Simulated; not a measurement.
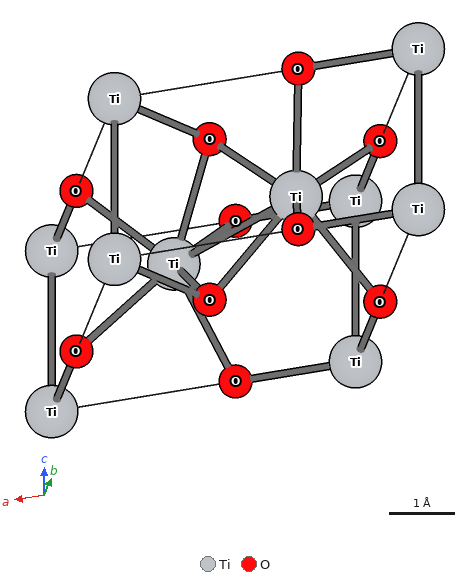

Phonons of a crystal of TiO, space group P-62m (No. 189), at the zone centre. A ball-and-stick model of the cell of the calculation, seen from a free direction.

Theory: DFT PBEsol, scalar-relativistic, plane waves, PAW. Set-up: plane-wave cutoff 420 eV; k-point mesh 12 × 12 × 16; occupations gaussian; smearing width 0.15 eV; no spin polarisation.

Which optical modes does it have, at what frequencies, and is it stable there?

The calculation's cell holds 6 atoms, so there are 15 optical modes, in 10 levels. The optical modes span 2A₂″ + 4E′ + A₁″ + E″ + A₁′ + A₂′. No level is unstable.

| level | symmetry | frequency (cm⁻¹) | activity |
| --- | --- | --- | --- |
| 1 | A₂″ | 253 | infrared-active |
| 2 | E′ | 293 | infrared- and Raman-active |
| 3 | A₁″ | 343 | silent |
| 4 | E′ | 365 | infrared- and Raman-active |
| 5 | E″ | 465 | Raman-active |
| 6 | E′ | 494 | infrared- and Raman-active |
| 7 | A₁′ | 510 | Raman-active |
| 8 | A₂″ | 572 | infrared-active |
| 9 | A₂′ | 578 | silent |
| 10 | E′ | 590 | infrared- and Raman-active |

In this calculation the crystal has no gap, so free carriers would screen its infrared response.

The modes drawn as arrows (one member of each degenerate set), 6 of the levels:

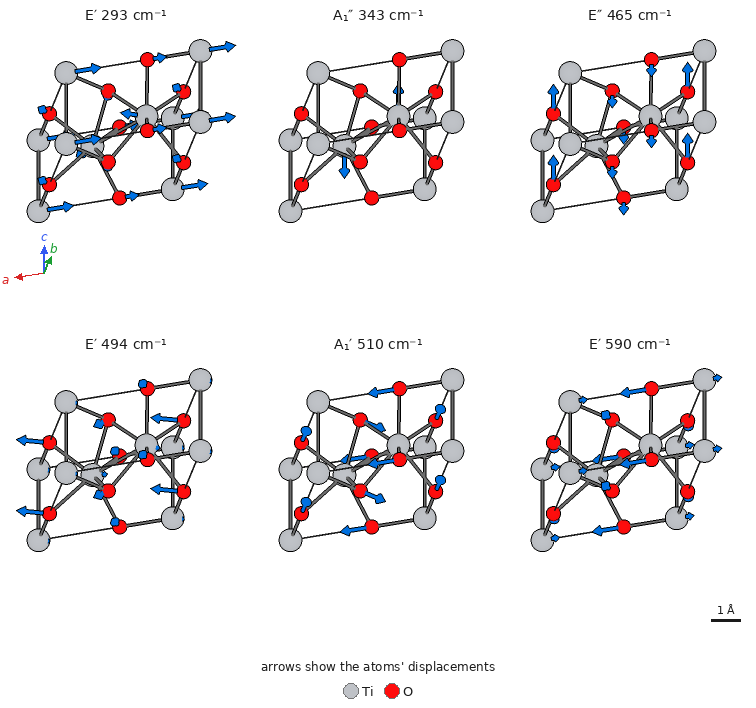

The PBEsol phonon run behind this needed 7.4 min of wall time on 2 threads of Arm Neoverse V2, with a peak memory of 1.3 GiB. The command was `dft run input.yaml --threads 2 --pin off --max-ram 5120MiB --backend cpu --events-out ev --progress --plain --runs-dir out`. The host was shared with other jobs. The program was a development build.
